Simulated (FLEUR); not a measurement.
**PdTe₂: 5 runs along one coordinate**

System: PdTe₂ (3 atoms in the cell).
Method: Kohn-Sham DFT of a periodic cell, AM05, all-electron, no spin polarisation (FLEUR MaX-R8.1 (later development tree)).

The 5 runs differ only in the geometry, by an even scaling of the cell at fixed fractional positions. The structure derives from an entry of the Crystallography Open Database.

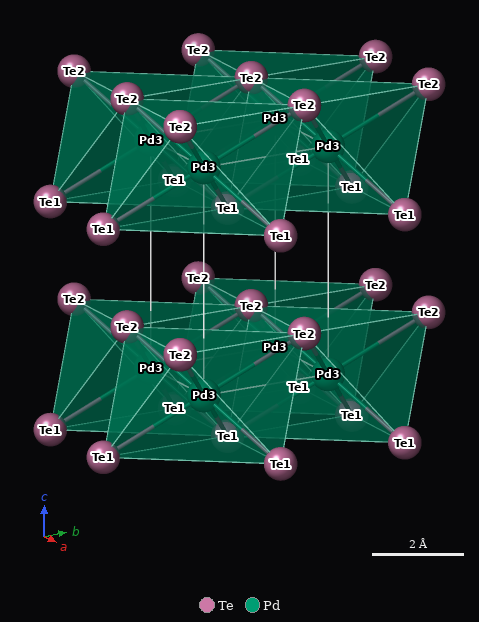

Figure 1. The structure of run 3 (polyhedral view of the cell of the calculation, seen slightly off an axis; polyhedra are completed across the faces of the cell; atoms are numbered from 1 in the order of the input).

### Input of run 3
```
<?xml version="1.0" encoding="UTF-8" standalone="no"?>
<fleurInput fleurInputVersion="0.39">
   <comment>
      Te2Pd                                                                                               
   </comment>
   <calculationSetup>
      <cutoffs Kmax="4.58" Gmax="14.2" GmaxXC="14.2" numbands="0"/>
      <scfLoop itmax="60" minDistance="0.00001" maxIterBroyd="15" imix="Anderson" alpha="0.05" precondParam="0.0" spinf="2.0" sdNocoIR="T"/>
      <coreElectrons ctail="T" frcor="F" kcrel="0" coretail_lmax="0"/>
      <xcFunctional name="LibXC" relativisticCorrections="F">
         <LibXCName exchange="gga_x_am05" correlation="gga_c_am05"/>
      </xcFunctional>
      <magnetism jspins="1"/>
      <soc l_soc="F" theta="0.0" phi="0.0" spav="F"/>
      <expertModes spex="0" secvar="F"/>
      <geometryOptimization l_f="F" forcealpha="1.0" forcemix="BFGS" epsdisp="0.00001" epsforce="0.00001"/>
      <ldaU l_linMix="F" mixParam="0.05" spinf="1.0"/>
   </calculationSetup>
   <cell>
      <bzIntegration valenceElectrons="62.0" mode="hist" fermiSmearingEnergy="0.00183747">
         <kPointListSelection listName="default-1"/>
         <!-- k-points included here -->
         <xi:include xmlns:xi="http://www.w3.org/2001/XInclude" href="kpts.xml"> </xi:include>
      </bzIntegration>
      <!-- symmetry operations included here -->
      <xi:include xmlns:xi="http://www.w3.org/2001/XInclude" href="sym.xml"> </xi:include>
      <bulkLattice scale="1.0000000000">
         <bravaisMatrix>
            <row-1>    7.6278795019479002     0.0000000000000000     0.0000000000000000</row-1>
            <row-2>   -3.8139397509739501     6.6059374257390404     0.0000000000000000</row-2>
            <row-3>    0.0000000000000000     0.0000000000000000     9.6871140599245198</row-3>
         </bravaisMatrix>
      </bulkLattice>
   </cell>
   <atomSpecies>
      <species name="Tellurium (Te)" element="Te" atomicNumber="52">
         <mtSphere radius="2.14" gridPoints="731" logIncrement="0.018"/>
         <atomicCutoffs lmax="9" lnonsphr="7"/>
         <electronConfig flipSpins="F">
            <coreConfig>(1s1/2) (2s1/2) (2p1/2) (2p3/2) (3s1/2) (3p1/2) (3p3/2) (4s1/2) (3d3/2) (3d5/2)</coreConfig>
            <valenceConfig>(4p1/2) (4p3/2) (5s1/2) (4d3/2) (4d5/2) (5p1/2) (5p3/2)</valenceConfig>
            <stateOccupation state="(5p1/2)" spinUp="0.666667" spinDown="0.666667"/>
            <stateOccupation state="(5p3/2)" spinUp="1.333333" spinDown="1.333333"/>
         </electronConfig>
         <energyParameters s="5" p="5" d="5" f="4"/>
         <lo type="SCLO" l="1" n="4" eDeriv="0"/>
         <lo type="SCLO" l="1" n="4" eDeriv="1"/>
         <lo type="SCLO" l="2" n="4" eDeriv="0"/>
         <lo type="SCLO" l="2" n="4" eDeriv="1"/>
         <lo type="SCLO" l="0" n="5" eDeriv="2"/>
         <lo type="SCLO" l="3" n="4" eDeriv="2"/>
      </species>
      <species name="Palladium (Pd)" element="Pd" atomicNumber="46">
         <mtSphere radius="2.38" gridPoints="811" logIncrement="0.016"/>
         <atomicCutoffs lmax="10" lnonsphr="8"/>
         <electronConfig flipSpins="F">
            <coreConfig>(1s1/2) (2s1/2) (2p1/2) (2p3/2) (3s1/2) (3p1/2) (3p3/2) (3d3/2) (3d5/2)</coreConfig>
            <valenceConfig>(4s1/2) (4p1/2) (4p3/2) (5s1/2) (4d3/2) (4d5/2)</valenceConfig>
            <stateOccupation state="(5s1/2)" spinUp="0.500000" spinDown="0.500000"/>
            <stateOccupation state="(4d3/2)" spinUp="1.800000" spinDown="1.800000"/>
            <stateOccupation state="(4d5/2)" spinUp="2.700000" spinDown="2.700000"/>
         </electronConfig>
         <energyParameters s="5" p="5" d="4" f="4"/>
         <lo type="SCLO" l="0" n="4" eDeriv="0"/>
         <lo type="SCLO" l="1" n="4" eDeriv="0"/>
         <lo type="SCLO" l="1" n="4" eDeriv="1"/>
         <lo type="SCLO" l="2" n="4" eDeriv="2"/>
         <lo type="SCLO" l="3" n="4" eDeriv="2"/>
      </species>
   </atomSpecies>
   <atomGroups>
      <atomGroup species="Tellurium (Te)">
         <relPos label="                   1">-1.000/3.000 1.000/3.000 -1.000/4.000</relPos>
         <relPos label="                   2">1.000/3.000 -1.000/3.000 1.000/4.000</relPos>
         <force calculate="T" relaxXYZ="TTT"/>
      </atomGroup>
      <atomGroup species="Palladium (Pd)">
         <relPos label="                   3">.0000000000 .0000000000 .0000000000</relPos>
         <force calculate="T" relaxXYZ="TTT"/>
      </atomGroup>
   </atomGroups>
   <output dos="F" band="F" slice="F">
      <checks vchk="F" cdinf="F"/>
      <bandDOS minEnergy="-.5*Htr" maxEnergy="0.5*Htr" sigma="0.015" storeEVData="T"/>
      <vacuumDOS vacdos="F" integ="F" star="F" nstars="0" locx1="0.0" locy1="0.0" locx2="0.0" locy2="0.0" nstm="0" tworkf="0.0"/>
      <unfoldingBand unfoldBand="F" supercellX="1" supercellY="1" supercellZ="1"/>
      <plotting iplot="0" polar="F">
         <plot TwoD="T" vec1="  1.0  0.0  0.0" vec2="  0.0  1.0  0.0" vec3="  0.0  0.0  1.0" zero="  0.0  0.0  0.0" file="plot"/>
      </plotting>
      <chargeDensitySlicing numkpt="0" minEigenval="0.0" maxEigenval="0.0" nnne="0" pallst="F"/>
      <specialOutput eonly="F"/>
      <moessbauerParams electricFieldGradient="T" isomerShift="T" coreHyperfine="T" valenceHyperfine="T"/>
      <magneticCircularDichroism mcd="F" energyLo="-10.0" energyUp="0.0"/>
   </output>
  <!-- We include the file relax.xml here to enable relaxations (see documentation) -->
  <xi:include xmlns:xi="http://www.w3.org/2001/XInclude" href="relax.xml"> <xi:fallback/> </xi:include>
</fleurInput>
```

Command:
```bash
inpgen -f crystal.txt -profile fastHighL; fleur_MPI
```

Run 4 has the same physical settings and fractional positions; its lattice vectors (Å) are:
```
   4.089618    0.000000    0.000000
  -2.044809    3.541713    0.000000
   0.000000    0.000000    5.193658
```

### Results, with one run withheld

```csv
run,volume per atom (Å³),"free energy per atom, from the lowest run given (meV)"
1,22.664,52.01
2,23.147,27.36
3,24.111,0.00
4,25.075,?
5,25.558,3.17
```

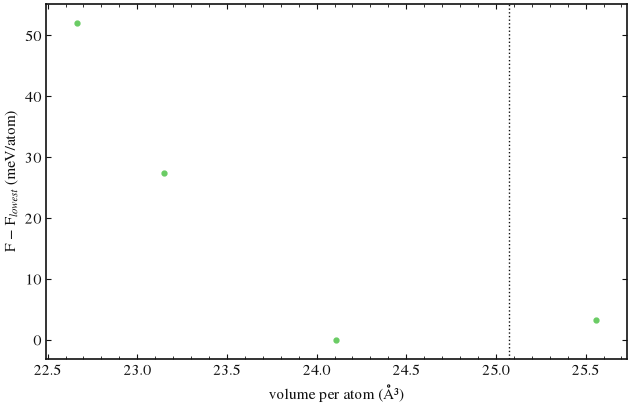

Figure 2. Free energy per atom of the runs given; the dotted line marks run 4.

What should run 4 give?

A quadratic polynomial in V^(−2/3) (the Birch–Murnaghan form), fitted to the 4 runs given, misses them by at most 0.06 meV per atom. With x = V^(−2/3) − 0.12076 Å⁻², it reads F = 5.2421 + 6682.4 x + 1.1452e+06 x² (meV per atom). At run 4 it gives −3.08 meV per atom, and the run itself gives −2.99. The fit has its minimum at 24.720 Å³ per atom, where V d²F/dV² gives 91.6 GPa. Cell shape and fractional positions are held, so this is the stiffness under even scaling; the relaxed bulk modulus wasn't computed and can be far lower in a crystal of layers, chains or molecules like this one.

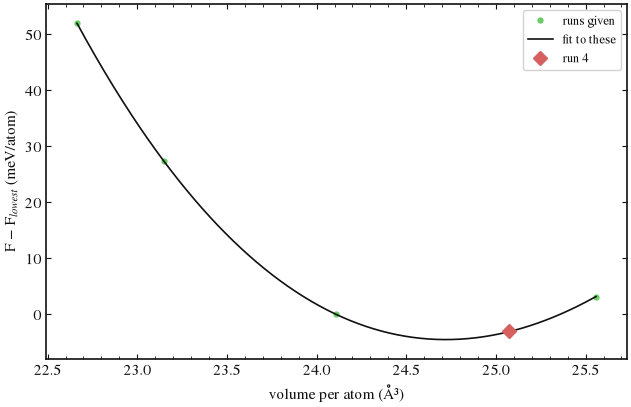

Figure 3. The fit and the withheld run.

### Output (run 4)
```
Welcome to FLEUR        (www.flapw.de)
      MaX-Release 8.1          (www.max-centre.eu)
 func_ids         135         120         135         120
The functional 'Armiento & Mattsson 05' is an exchange functional, it belongs to the 'GGA' family and is defined in the reference(s):
[1] R. Armiento and A. E. Mattsson.,  Phys. Rev. B 72, 085108 (2005)
[2] A. E. Mattsson, R. Armiento, J. Paier, G. Kresse, J. M. Wills, and T. R. Mattsson.,  J. Chem. Phys. 128, 084714 (2008)
The functional 'Armiento & Mattsson 05' is a correlation functional, it belongs to the 'GGA' family and is defined in the reference(s):
[1] R. Armiento and A. E. Mattsson.,  Phys. Rev. B 72, 085108 (2005)
[2] A. E. Mattsson, R. Armiento, J. Paier, G. Kresse, J. M. Wills, and T. R. Mattsson.,  J. Chem. Phys. 128, 084714 (2008)
 Using same functional for VXC and EXC

 ========== k-point set info ==========
 Selected k-point list: default-1
 k-point list type: mesh
 8 x 8 x 5
 Number of k points: 40

 ------------Calculation Setup---------------------------
 Number of MPI-tasks      :            1
 Number of PE/node        :            1
 Number of OMP-threads    :            1
 Most efficient MPI parallelization for:
           1           2           4           5           8          10          20          40
 Additional eigenvalue parallelization possible
 Number of basis functions:          981
 Approximate size of matrices (H+S) per k-point:         0.014 GB
 --------------------------------------------------------

 Iteration:     1   Distance:       9.32475097 me/bohr^3

 Iteration:     2   Distance:       8.30847468 me/bohr^3

 Iteration:     3   Distance:       4.73346715 me/bohr^3

 Iteration:     4   Distance:       2.20013137 me/bohr^3

 Iteration:     5   Distance:       2.16832915 me/bohr^3

 Iteration:     6   Distance:       0.44638478 me/bohr^3

 Iteration:     7   Distance:       0.55060992 me/bohr^3

 Iteration:     8   Distance:       0.10160617 me/bohr^3

 Iteration:     9   Distance:       0.04732086 me/bohr^3

 Iteration:    10   Distance:       0.03445123 me/bohr^3

 Iteration:    11   Distance:       0.00457699 me/bohr^3

 Iteration:    12   Distance:       0.00711247 me/bohr^3

 Iteration:    13   Distance:       0.00065989 me/bohr^3

 Iteration:    14   Distance:       0.00044338 me/bohr^3

 Iteration:    15   Distance:       0.00010757 me/bohr^3

 Iteration:    16   Distance:       0.00008161 me/bohr^3

 Iteration:    17   Distance:       0.00004186 me/bohr^3

 Iteration:    18   Distance:       0.00001067 me/bohr^3

 Iteration:    19   Distance:       0.00000381 me/bohr^3

 ********************************************************************
 Run finished successfully
 Stop message:
   all done
 ********************************************************************
```

Run times: 5 timed runs behind this (AM05 equation of state; inputs of 3 atoms) took 3.5 to 4.7 min of wall time each (median 4 min), on one thread of Arm Neoverse V1. The hosts were shared with other jobs.
